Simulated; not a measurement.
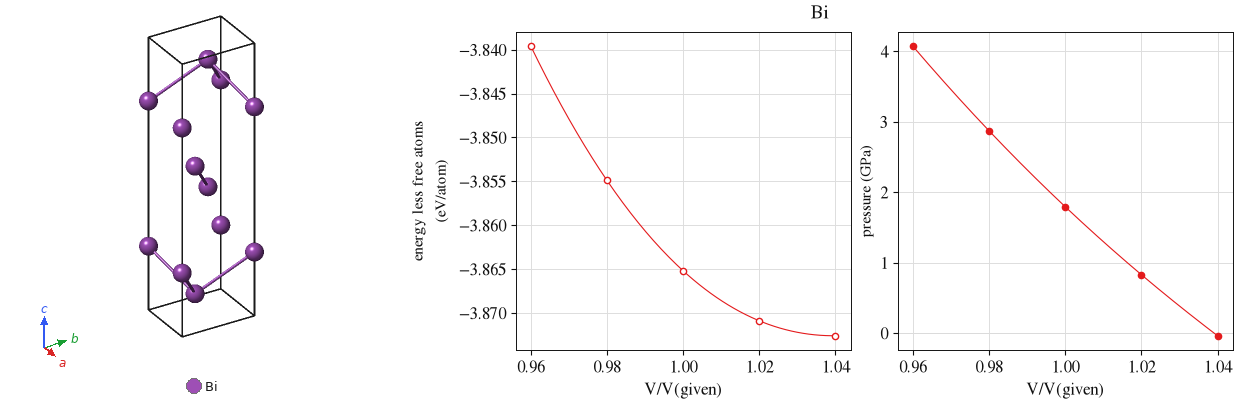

The plot gives the computed energy less free atoms and pressure against V/V(given) for Bi, space group R-3m (No. 166). The conventional cell is drawn beside the plot.

Cell as given: a = 4.746 Å, b = 4.746 Å, c = 4.746 Å, α = 57.23°, β = 57.23°, γ = 57.23°; 2 atoms.

Computed with an electronic-structure code: periodic Kohn-Sham DFT of a crystal at fixed atoms, scaled to the stated factor times the given cell; pressure positive in compression, energy less spherical unpolarised free atoms. Level: PBE, no spin-orbit coupling.

- method: all-electron LAPW
- relativity: scalar
- k mesh: 11×11×11
- occupations: Fermi–Dirac
- smearing width: 0.03 eV
- basis error target: 0.25 (meV/atom)
- nucleus: Gaussian

V(given) is 35.38 Å³/atom.

Read off the course of the energy less free atoms.

It falls from −3.8396 eV/atom at V/V(given) 0.96 to −3.8726 eV/atom at 1.04.

Read off the course of the pressure.

It falls from 4.072 GPa at V/V(given) 0.96 to −0.039 GPa at 1.04.

Limits of the calculation: no spin-orbit coupling on heavy atoms; the atomic fractions, and in a volume scan the shape, are frozen while scaling, which makes layered, chain and framework solids too stiff.

The computed values:

```
V/V(given)  energy less free atoms (eV/atom)  pressure (GPa)
      0.96                           -3.8396           4.072
      0.98                           -3.8549           2.871
      1.00                           -3.8652           1.793
      1.02                           -3.8709           0.828
      1.04                           -3.8726          -0.039
```

Time and hardware: 5 timed runs behind this (inputs of 2 atoms) took 51 to 63 s of wall time each (median 61 s), on one thread of Intel Xeon Platinum 8375C (Ice Lake), where recorded. Launch command of the longest: `dft run input.yaml --threads 1 --pin off --max-ram 3072MiB --backend cpu --events-out ev --progress --plain --runs-dir out`. Some hosts were shared, and the program was a development build.
